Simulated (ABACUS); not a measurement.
**BN: band-structure run (part 1 of 2)**

System: BN (P6₃mc, 4 atoms in the cell).
Method: Kohn-Sham DFT of a periodic cell, LDA, GBRV ultrasoft 1.5 LDA, no spin polarisation (ABACUS 3.10.1).

The structure derives from a Materials Project entry.

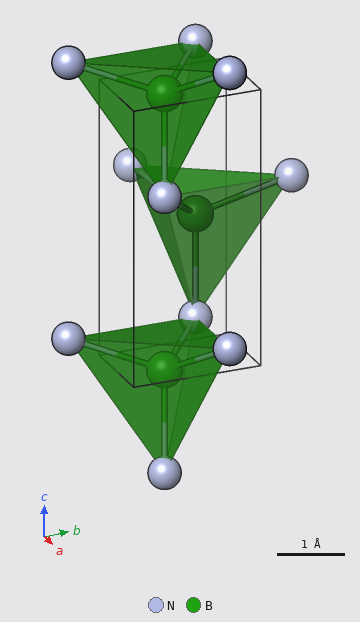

Fig. 1: The input geometry (polyhedral view of the cell of the calculation, seen slightly off an axis; polyhedra are completed across the faces of the cell).

Results in brief

| quantity | value |
| --- | --- |
| outcome | converged |
| space group (tolerance 0.01 Å) | P6₃mc (186) |
| electrons treated | 16 |
| free energy | −727.6251 eV |
| Fermi energy of the self-consistent step | 12.499 eV |
| gap on the k-point mesh | 5.16 eV |
| pressure | −12.52 GPa |
| largest force (length of the vector) | 0.020 eV/Å |
| hardware | 4 threads of Intel Xeon (Granite Rapids), 16 GiB of memory available, shared host |
| wall time | 3.4 s (CPU time 11 s) |
| peak memory | 0.36 GiB |

Notes

The cell is under a tension of 12.5 GPa at this level, so it is not at its equilibrium volume.

The input
```python
"""ABACUS run from a structure file: ASE reads it, the script writes STRU, KPT and INPUT."""
import re
import subprocess
import spglib
from ase import Atoms
from ase.io import read
from ase.units import Bohr

atoms = read("BN.cif")
cell, frac, numbers = spglib.standardize_cell((atoms.cell[:], atoms.get_scaled_positions(), atoms.numbers), to_primitive=True, symprec=1e-4)
atoms = Atoms(numbers=numbers, cell=cell, scaled_positions=frac, pbc=True)  # the primitive cell
atoms = atoms[(-atoms.numbers).argsort(kind="stable")]  # ABACUS lists atoms element by element
pseudo = {'N': 'n_lda_v1.2.uspp.F.UPF', 'B': 'b_lda_v1.4.uspp.F.UPF'}
orbital = {}
magmoms = None
kmesh = [10, 10, 5]
params = {
    'suffix': 'BN',
    'calculation': 'scf',
    'basis_type': 'pw',
    'pseudo_dir': './',
    'symmetry': 1,
    'dft_functional': 'pz',
    'ecutwfc': 40,
    'pseudo_rcut': 10,
    'nspin': 1,
    'nbands': 18,
    'ks_solver': 'dav',
    'smearing_method': 'fd',
    'smearing_sigma': 0.00367493,
    'scf_thr': 1e-08,
    'scf_nmax': 100,
    'mixing_type': 'broyden',
    'mixing_beta': 0.7,
    'cal_force': 1,
    'cal_stress': 1,
    'ecutrho': 320,
    'out_chg': 1,
    'kpar': 4,
}

symbols = atoms.get_chemical_symbols()
elements = list(dict.fromkeys(symbols))
lines = ["ATOMIC_SPECIES"] + [f"{e} {atoms.get_masses()[symbols.index(e)]:.4f} {pseudo[e]}" for e in elements]
if orbital:
    lines += ["", "NUMERICAL_ORBITAL"] + [orbital[e] for e in elements]
lines += ["", "LATTICE_CONSTANT", f"{1 / Bohr:.10f}", "", "LATTICE_VECTORS"]
lines += [" ".join(f"{x:.10f}" for x in v) for v in atoms.cell]
lines += ["", "ATOMIC_POSITIONS", "Direct"]
for e in elements:
    lines += ["", e, "0.0", str(symbols.count(e))]
    for i, p in enumerate(atoms.get_scaled_positions(wrap=False)):
        if symbols[i] == e:
            mag = "" if magmoms is None else " mag " + " ".join(str(x) for x in (magmoms[i] if isinstance(magmoms[i], list) else [magmoms[i]]))
            lines.append(" ".join(f"{x:.10f}" for x in p) + " 1 1 1" + mag)
open("STRU", "w").write("\n".join(lines) + "\n")
open("KPT", "w").write("K_POINTS\n0\nGamma\n%d %d %d 0 0 0\n" % tuple(kmesh))
open("INPUT", "w").write("INPUT_PARAMETERS\n" + "".join(f"{k:<20s}{v}\n" for k, v in params.items()))

done = subprocess.run(['mpirun', '-np', '4', 'abacus'])
if done.returncode:
    raise SystemExit(done.returncode)
log = open("OUT.BN/running_scf.log").read()
print("final energy (eV):", re.findall(r"FINAL_ETOT_IS (\S+)", log))
```

File BN.cif
```
data_BN
_cell_length_a 2.55393960
_cell_length_b 2.55393960
_cell_length_c 4.22685500
_cell_angle_alpha 90.00000000
_cell_angle_beta 90.00000000
_cell_angle_gamma 120.00000000
_space_group_name_H-M_alt 'P6_3mc'
_space_group_name_Hall 'P 6c -2c'
_space_group_IT_number 186
loop_
_space_group_symop_operation_xyz
'x,y,z'
'x-y,x,z+1/2'
'-y,x-y,z'
'-x,-y,z+1/2'
'-x+y,-x,z'
'y,-x+y,z+1/2'
'y,x,z+1/2'
'x,x-y,z'
'x-y,-y,z+1/2'
'-y,-x,z'
'-x,-x+y,z+1/2'
'-x+y,y,z'
loop_
_atom_site_label
_atom_site_type_symbol
_atom_site_symmetry_multiplicity
_atom_site_Wyckoff_symbol
_atom_site_fract_x
_atom_site_fract_y
_atom_site_fract_z
_atom_site_occupancy
N1 N 2 b 0.3333333333 0.6666666667 0.1252760000 1
B1 B 2 b 0.3333333333 0.6666666667 0.4997240000 1
```

File INPUT
```
INPUT_PARAMETERS
suffix              BN
calculation         scf
basis_type          pw
pseudo_dir          ./
symmetry            1
dft_functional      pz
ecutwfc             40
pseudo_rcut         10
nspin               1
nbands              18
ks_solver           dav
smearing_method     fd
smearing_sigma      0.00367493
scf_thr             1e-08
scf_nmax            100
mixing_type         broyden
mixing_beta         0.7
cal_force           1
cal_stress          1
ecutrho             320
out_chg             1
kpar                4
```

File STRU
```
ATOMIC_SPECIES
N 14.0070 n_lda_v1.2.uspp.F.UPF
B 10.8100 b_lda_v1.4.uspp.F.UPF

LATTICE_CONSTANT
1.8897261258

LATTICE_VECTORS
2.5539396000 0.0000000000 0.0000000000
-1.2769698000 2.2117765733 0.0000000000
0.0000000000 0.0000000000 4.2268550000

ATOMIC_POSITIONS
Direct

N
0.0
2
0.3333333333 0.6666666667 0.1252760000 1 1 1
0.6666666667 0.3333333333 0.6252760000 1 1 1

B
0.0
2
0.3333333333 0.6666666667 0.4997240000 1 1 1
0.6666666667 0.3333333333 0.9997240000 1 1 1
```

File KPT
```
K_POINTS
0
Gamma
10 10 5 0 0 0
```

Command:
```bash
OMP_NUM_THREADS=1 python run_abacus.py > log
```

Log
```
ABACUS v3.10.1

               Atomic-orbital Based Ab-initio Computation at UStc

 ------------------------------------------------------------------------------------

 READING GENERAL INFORMATION
                           global_out_dir = OUT.BN/
                           global_in_card = INPUT
                               pseudo_dir = ./
                              orbital_dir =
                                    DSIZE = 4
                                    GSIZE = 1

 READING UNITCELL INFORMATION
                                    ntype = 2
                  lattice constant (Bohr) = 1.88973
              lattice constant (Angstrom) = 1

 READING ATOM TYPE 1
                               atom label = N
                      L=0, number of zeta = 1
                      L=1, number of zeta = 1
                      L=2, number of zeta = 1
             number of atom for this type = 2

 READING ATOM TYPE 2
                               atom label = B
                      L=0, number of zeta = 1
                      L=1, number of zeta = 1
                      L=2, number of zeta = 1
             number of atom for this type = 2

                        TOTAL ATOM NUMBER = 4
DIRECT COORDINATES
    atom                   x                   y                   z     mag                  vx                  vy                  vz
taud_N1            0.3333333333        0.6666666667        0.1252760000  0.0000        0.0000000000        0.0000000000        0.0000000000
taud_N2            0.6666666667        0.3333333333        0.6252760000  0.0000        0.0000000000        0.0000000000        0.0000000000
taud_B1            0.3333333333        0.6666666667        0.4997240000  0.0000        0.0000000000        0.0000000000        0.0000000000
taud_B2            0.6666666667        0.3333333333        0.9997240000  0.0000        0.0000000000        0.0000000000        0.0000000000

                          Volume (Bohr^3) = 161.126
                             Volume (A^3) = 23.8764

 Lattice vectors: (Cartesian coordinate: in unit of a_0)
             +2.55394                  +0                  +0
             -1.27697            +2.21178                  +0
                   +0                  +0            +4.22685
 Reciprocal vectors: (Cartesian coordinate: in unit of 2 pi/a_0)
            +0.391552           +0.226063                  -0
                   -0           +0.452125                  -0
                   +0                  -0           +0.236583
 The esolver type has been set to : ksdft_pw

                PAO radial cut off (Bohr) = 10

 Read in pseudopotential file is n_lda_v1.2.uspp.F.UPF
                     pseudopotential type = US
          exchange-correlation functional = PZ
                 nonlocal core correction = 1
                        valence electrons = 5
                                     lmax = 1
                           number of zeta = 2
                     number of projectors = 4
                           L of projector = 0
                           L of projector = 0
                           L of projector = 1
                           L of projector = 1
                PAO radial cut off (Bohr) = 10

 Read in pseudopotential file is b_lda_v1.4.uspp.F.UPF
                     pseudopotential type = US
          exchange-correlation functional = PZ
                 nonlocal core correction = 1
                        valence electrons = 3
                                     lmax = 1
                           number of zeta = 2
                     number of projectors = 4
                           L of projector = 0
                           L of projector = 0
                           L of projector = 1
                           L of projector = 1
     initial pseudo atomic orbital number = 16

 SETUP THE ELECTRONS NUMBER
             electron number of element N = 5
       total electron number of element N = 10
             electron number of element B = 3
       total electron number of element B = 6
            AUTOSET number of electrons:  = 16
                           occupied bands = 8
                                   NBANDS = 18
                                   NLOCAL = 36

 SETUP THE PLANE WAVE BASIS
 energy cutoff for charge/potential (unit:Ry) = 160
            fft grid for charge/potential = [ 20, 20, 36 ]
                        fft grid division = [ 1, 1, 1 ]
        big fft grid for charge/potential = [ 27, 27, 45 ]
                                     nbxx = 32805
                                     nrxx = 14400

 SETUP PLANE WAVES FOR CHARGE/POTENTIAL
                    number of plane waves = 5517
                         number of sticks = 253

 PARALLEL PW FOR CHARGE/POTENTIAL
     PROC   COLUMNS(POT)             PW
        1            253           5517
 --------------- sum -------------------
        1            253           5517
                            number of |g| = 325
                                  max |g| = 14.4333
                                  min |g| = 0

 energy cutoff for dense charge/potential (unit:Ry) = 320
      fft grid for dense charge/potential = [ 27, 27, 45 ]
                                     nrxx = 32805

 SETUP PLANE WAVES FOR dense CHARGE/POTENTIAL
                    number of plane waves = 15591
                         number of sticks = 511

 PARALLEL PW FOR dense CHARGE/POTENTIAL
     PROC   COLUMNS(POT)             PW
        1            511          15591
 --------------- sum -------------------
        1            511          15591
                            number of |g| = 812
                                  max |g| = 28.9299
                                  min |g| = 0

----------- Double Check Mixing Parameters Begin ------------
mixing_type: broyden
mixing_beta: 0.7
mixing_gg0: 1
mixing_gg0_min: 0.1
mixing_ndim: 8
----------- Double Check Mixing Parameters End ------------

 LATTICE VECTORS: (CARTESIAN COORDINATE: IN UNIT OF A0)
             +2.55394                  +0                  +0
             -1.27697            +2.21178                  +0
                   +0                  +0            +4.22685
                       right hand lattice = 1
                                   NORM_A = 2.55394
                                   NORM_B = 2.55394
                                   NORM_C = 4.22685
                           ALPHA (DEGREE) = 90
                           BETA  (DEGREE) = 90
                           GAMMA (DEGREE) = 120

 The lattice vectors have been changed (STRU_SIMPLE.cif)

(for optimal symmetric configuration:)
                             BRAVAIS TYPE = 4
                     BRAVAIS LATTICE NAME = 04. Hexagonal cell
                                    ibrav = 4
                                    IBRAV = 4
                                  BRAVAIS = HEXAGONAL CELL
                       LATTICE CONSTANT A = 2.55394
                                C/A RATIO = 1.65503
Original cell was already a primitive cell.
                        ROTATION MATRICES = 24
              PURE POINT GROUP OPERATIONS = 6
                   SPACE GROUP OPERATIONS = 12
                                       C2 = 0
                                       C3 = 2
                                       C4 = 0
                                       C6 = 0
                                       S1 = 3
                                       S3 = 0
                                       S4 = 0
                                       S6 = 0
                              POINT GROUP = C_3v
                                       C2 = 1
                                       C3 = 2
                                       C4 = 0
                                       C6 = 2
                                       S1 = 6
                                       S3 = 0
                                       S4 = 0
                                       S6 = 0
               POINT GROUP IN SPACE GROUP = C_6v

 SETUP K-POINTS
                                    nspin = 1
                   Input type of k points = Monkhorst-Pack(Gamma)
                                   nkstot = 500
                       right hand lattice = 1
(for reciprocal lattice: )
                             BRAVAIS TYPE = 4
                     BRAVAIS LATTICE NAME = 04. Hexagonal cell
                                    ibrav = 4
                       right hand lattice = 1
(for k-lattice: )
                             BRAVAIS TYPE = 4
                     BRAVAIS LATTICE NAME = 04. Hexagonal cell
                                    ibrav = 4
                       right hand lattice = 1
                        ROTATION MATRICES = 24
                               nkstot_ibz = 42
K-POINTS REDUCTION ACCORDING TO SYMMETRY
     IBZ    DIRECT_X    DIRECT_Y    DIRECT_Z  WEIGHT  ibz2bz
       1  0.00000000  0.00000000  0.00000000  0.0020       0
       2 -0.10000000  0.10000000  0.00000000  0.0120       1
       3 -0.20000000  0.20000000  0.00000000  0.0120       2
       4 -0.30000000  0.30000000  0.00000000  0.0120       3
       5 -0.40000000  0.40000000  0.00000000  0.0120       4
       6  0.50000000  0.50000000  0.00000000  0.0060       5
       7 -0.10000000  0.20000000  0.00000000  0.0120      11
       8 -0.20000000  0.30000000  0.00000000  0.0240      12
       9 -0.30000000  0.40000000  0.00000000  0.0240      13
      10  0.50000000  0.40000000  0.00000000  0.0240      14
      11 -0.20000000  0.40000000  0.00000000  0.0120      22
      12  0.50000000  0.30000000  0.00000000  0.0240      23
      13  0.40000000  0.40000000  0.00000000  0.0120      24
      14  0.40000000  0.30000000  0.00000000  0.0120      33
      15  0.00000000  0.00000000  0.20000000  0.0040     100
      16 -0.10000000  0.10000000  0.20000000  0.0240     101
      17 -0.20000000  0.20000000  0.20000000  0.0240     102
      18 -0.30000000  0.30000000  0.20000000  0.0240     103
      19 -0.40000000  0.40000000  0.20000000  0.0240     104
      20  0.50000000  0.50000000  0.20000000  0.0120     105
      21 -0.10000000  0.20000000  0.20000000  0.0240     111
      22 -0.20000000  0.30000000  0.20000000  0.0480     112
      23 -0.30000000  0.40000000  0.20000000  0.0480     113
      24  0.50000000  0.40000000  0.20000000  0.0480     114
      25 -0.20000000  0.40000000  0.20000000  0.0240     122
      26  0.50000000  0.30000000  0.20000000  0.0480     123
      27  0.40000000  0.40000000  0.20000000  0.0240     124
      28  0.40000000  0.30000000  0.20000000  0.0240     133
      29  0.00000000  0.00000000  0.40000000  0.0040     200
      30 -0.10000000  0.10000000  0.40000000  0.0240     201
[... 12 further k points ...]

                               nkstot now = 42
[... K-POINTS DIRECT COORDINATES: 42 rows ...]

           k-point number in this process = 11
       minimum distributed K point number = 10
[... stars of the k points ...]
```
